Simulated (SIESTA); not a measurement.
**InGaAs₂: 7 runs along one coordinate**

System: InGaAs₂ (P-4m2, 4 atoms in the cell).
Method: Kohn-Sham DFT of a periodic cell, PBEsol, PseudoDojo 0.4 standard, converted to PSML, no spin polarisation (SIESTA 5.4.2).

The 7 runs differ only in the geometry, by an even scaling of the cell at fixed fractional positions. The structure derives from a Materials Project entry.

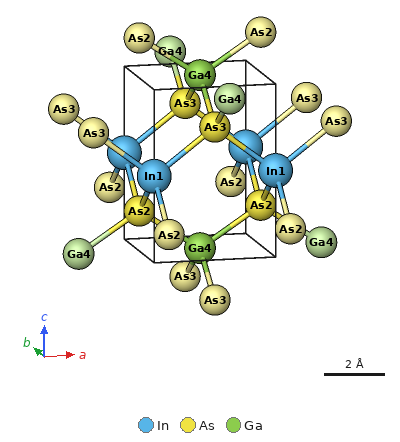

Figure 1. The structure of run 4 (ball-and-stick view of the cell of the calculation, seen slightly off an axis; neighbours outside the cell are drawn fainter; atoms are numbered from 1 in the order of the input). An atom can appear more than once, as a periodic image.

## Input of run 4
```
SystemName                      InGaAs2
SystemLabel                     InGaAs2
NumberOfSpecies                 3
NumberOfAtoms                   4
%block ChemicalSpeciesLabel
  1  49 In
  2  33 As
  3  31 Ga
%endblock ChemicalSpeciesLabel

LatticeConstant                 1.0 Ang
%block LatticeVectors
     4.2250012014     0.0000000000     0.0000000000
     0.0000000000     4.2250012014     0.0000000000
     0.0000000000     0.0000000000     5.9621480000
%endblock LatticeVectors
AtomicCoordinatesFormat         Fractional
%block AtomicCoordinatesAndAtomicSpecies
     0.0000000000     0.0000000000     0.5000000000  1  In
     0.0000000000     0.5000000000     0.2315250000  2  As
     0.5000000000     0.0000000000     0.7684750000  2  As
     0.5000000000     0.5000000000     0.0000000000  3  Ga
%endblock AtomicCoordinatesAndAtomicSpecies

%block kgrid.MonkhorstPack
    6   0   0  0.0
    0   6   0  0.0
    0   0   5  0.0
%endblock kgrid.MonkhorstPack
XC.Functional                   GGA
XC.Authors                      PBEsol
PAO.BasisSize                   DZP
PAO.EnergyShift                 0.003 Ry
Mesh.Cutoff                     800 Ry
OccupationFunction              FD
ElectronicTemperature           0.05 eV
MaxSCFIterations                120
SCF.MustConverge                false
SCF.Mixer.Method                Pulay
SCF.Mixer.Weight                0.25
SCF.Mixer.History               8
SCF.DM.Tolerance                5.0e-05
SCF.H.Tolerance                 1.0e-03 eV
WriteForces                     true
Charge.Mulliken                 end
%block PAO.Basis
  In 4
  n=5 0 2
    6.955 0.000
  n=5 1 2
    9.500 0.000
  n=4 2 2
    4.114 0.000
  n=5 2 1
    9.500
  As 4
  n=4 0 2
    5.501 0.000
  n=4 1 2
    7.312 0.000
  n=3 2 2
    2.890 0.000
  n=4 2 1
    7.312
  Ga 4
  n=4 0 2
    6.562 0.000
  n=4 1 2
    9.354 0.000
  n=3 2 2
    3.582 0.000
  n=4 2 1
    9.354
%endblock PAO.Basis
```

Command:
```bash
siesta InGaAs2.fdf > InGaAs2.out 2>&1
```

Run 3 differs from it as follows:
```diff
-     4.2250012014     0.0000000000     0.0000000000
-     0.0000000000     4.2250012014     0.0000000000
-     0.0000000000     0.0000000000     5.9621480000
+     4.1966446342     0.0000000000     0.0000000000
+     0.0000000000     4.1966446342     0.0000000000
+     0.0000000000     0.0000000000     5.9221323782
```

## Results, with one run withheld

| run | volume per atom (Å³) | free energy per atom, from the lowest run given (meV) | pressure (GPa) |
| --- | --- | --- | --- |
| 1 | 25.011 | 1.39 | 1.16 |
| 2 | 25.543 | 0.00 | −0.23 |
| 3 | 26.075 | ? | ? |
| 4 | 26.607 | 9.44 | −2.54 |
| 5 | 27.139 | 19.68 | −3.50 |
| 6 | 27.671 | 32.70 | −4.31 |
| 7 | 28.203 | 48.28 | −5.04 |

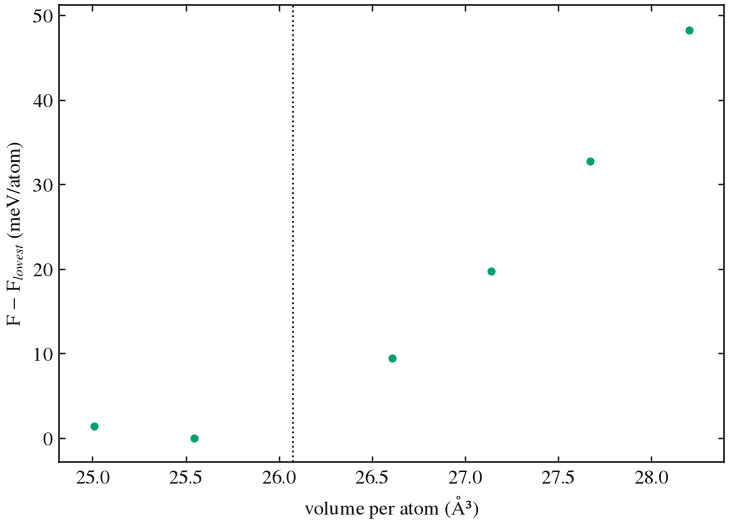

Figure 2. Free energy per atom of the runs given; the dotted line marks run 3.

Fit the runs given and predict run 3.

A cubic polynomial in V^(−2/3) (the Birch–Murnaghan form), fitted to the 6 runs given, misses them by at most 0.10 meV per atom. With x = V^(−2/3) − 0.11207 Å⁻², it reads F = 10.306 − 5882.4 x + 8.1311e+05 x² + 4.3679e+06 x³ (meV per atom). At run 3 it gives 2.82 meV per atom, and the run itself gives 2.79. The slope of the fit gives a pressure −dF/dV of −1.47 GPa there, and the run prints −1.43 GPa. The fit has its minimum at 25.447 Å³ per atom, where V d²F/dV² gives 64.2 GPa. Cell shape and fractional positions are held, so this is the stiffness under even scaling; the relaxed bulk modulus wasn't computed.

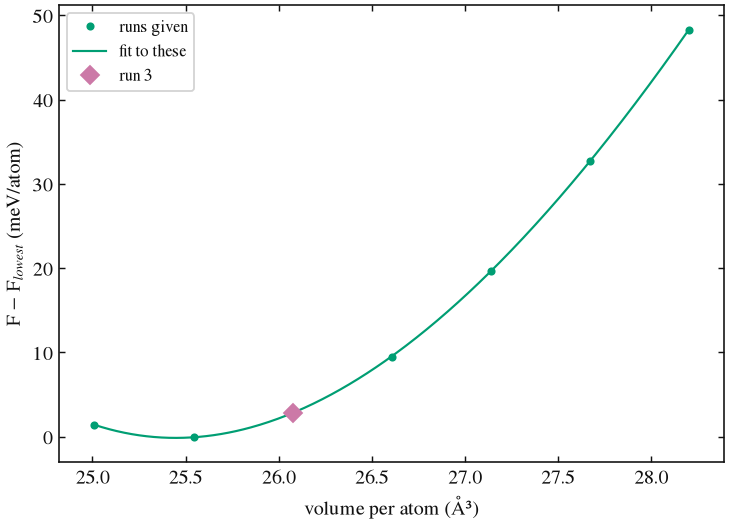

Figure 3. The fit and the withheld run.

## Some lines of the output (run 3)
```
[...]
outcell: Cell volume (Ang**3)        :    104.2996
stepf: Fermi-Dirac step function
siesta: Etot    =     -9645.783765
siesta: FreeEng =     -9645.784843
        iscf     Eharris(eV)        E_KS(eV)     FreeEng(eV)     dDmax    Ef(eV) dHmax(eV)
siesta: E_KS(eV) =            -9646.3437
siesta: E_KS - E_eggbox =     -9646.3437
siesta: Etot    =     -9646.343682
siesta: FreeEng =     -9646.345095
siesta:         Fermi =      -4.911707
siesta: Cell volume =        104.299566 Ang**3
    Orbital volume contribution        =           5.535810 eV
```

Notes: Points of doubt noted for this run: mulliken charges of long orbitals. With a small basis of atomic orbitals these values can differ much from converged plane-wave results.

Run times: 7 timed runs behind this (PBEsol single point; inputs of 4 atoms) took 2.9 to 3.1 min of wall time each (median 2.9 min), on one thread of Arm Neoverse V1. Launch command of the longest: `siesta < InGaAs2.fdf > InGaAs2.out 2>&1`. The hosts were shared with other jobs, which can slow a run.
